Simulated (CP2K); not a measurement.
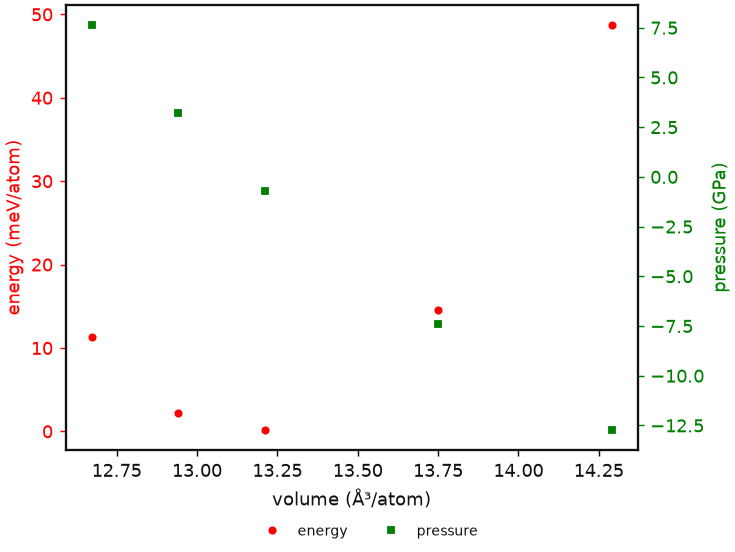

Plotted: energy and pressure against volume for SrNbO₃, space group Pm-3m (No. 221).

Structure:
```
Nb Sr O
1.0
     4.06969    0.00000    0.00000
     0.00000    4.06969    0.00000
     0.00000    0.00000    4.06969
Nb Sr O
1 1 3
Direct
  0.00000 0.00000 0.00000
  0.50000 0.50000 0.50000
  0.50000 0.00000 0.00000
  0.00000 0.00000 0.50000
  0.00000 0.50000 0.00000
```

Calculation (CP2K 2026.2): DFT in Gaussian orbitals with a plane-wave density, no spin polarisation; energies at scaled volumes of the given cell, shape and fractions fixed, counted from the fit's minimum, third-order Birch-Murnaghan fit. Level: PBEsol.

| setting | value |
| --- | --- |
| k mesh | 7×7×7 |
| occupations | Fermi–Dirac |
| smearing width | 0.1 eV |
| potentials | GTH PBE with UZH TZVP basis |
| density cutoff | 8163 eV |
| program settings | ngrids 4, basis sets Nb TZVP-MOLOPT-PBE-GTH-q13, basis sets Sr TZVP-MOLOPT-PBE-GTH-q10, basis sets O TZVP-MOLOPT-PBE-GTH-q6, cutoff ry 600 Ry |

The points at volume 13.48 Å³/atom and 14.02 Å³/atom are left out of the plot. What values does the calculation give there?

```csv
volume (Å³/atom),energy (meV/atom),pressure (GPa)
13.48,4.35,-4.24
14.02,29.38,-10.21
```

Run time: the PBEsol equation of state behind this (5 atoms in its input) needed 8.2 min of wall time on 2 threads of Intel Xeon Platinum 8259CL (Skylake/Cascade Lake). The host was shared, so the time is rough.
